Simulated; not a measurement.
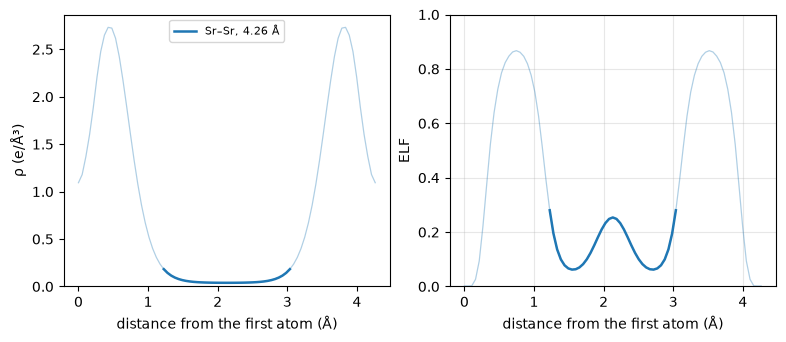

Figure. Sr. Valence electron density and ELF along straight lines between neighbouring atoms. Thin, pale parts lie inside the atomic spheres.

Space group Im-3m; changed on purpose from its base cell (strain +0.015 along x and y, +0.015 along z, atoms carried along).

Theory: DFT PBEsol, scalar-relativistic, plane waves, PAW.

The density is the valence pseudo-density of a PAW calculation; it isn't the true density close to the nuclei.

Input file:

```
crystal:
  lattice:
    - [-2.461375, 2.461375, 2.461375]
    - [2.461375, -2.461375, 2.461375]
    - [2.461375, 2.461375, -2.461375]
  atoms:
    - { symbol: Sr, position: [0.0, 0.0, 0.0] }
basis:
  ecutwfc: 420
kpoints:
  mp_grid: { grid: [14, 14, 14] }
hamiltonian:
  xc: pbesol
scf:
  occupations: { method: gaussian, width: 0.15 }
output:
  forces: true
  stress: true
  eigenvalues: true
  write_density: true
  write_potential: true
  elf: true
  volumetric_format: npy
```

Launched as:

```sh
dft run input.yaml --threads 1 --pin off --max-ram 2560MiB --backend cpu --events-out ev --progress --plain --runs-dir out
```

Below, planes, directions and counts refer to the conventional cell (a = 4.92 Å, b = 4.92 Å, c = 4.92 Å, α = 90.00°, β = 90.00°, γ = 90.00°).

Question: What can be read from the curves?

Answer: Sr–Sr (4.26 Å): ρ is about 0.04 e/Å³ halfway; the ELF is about 0.25 at the midpoint; no shared electron pair shows on this line.

Run time: the PBEsol single point behind this took 4.3 s of wall time on one thread of Arm Neoverse V1, with a peak memory of 0.33 GiB. The host was shared, so the time is rough. The program was a development build.
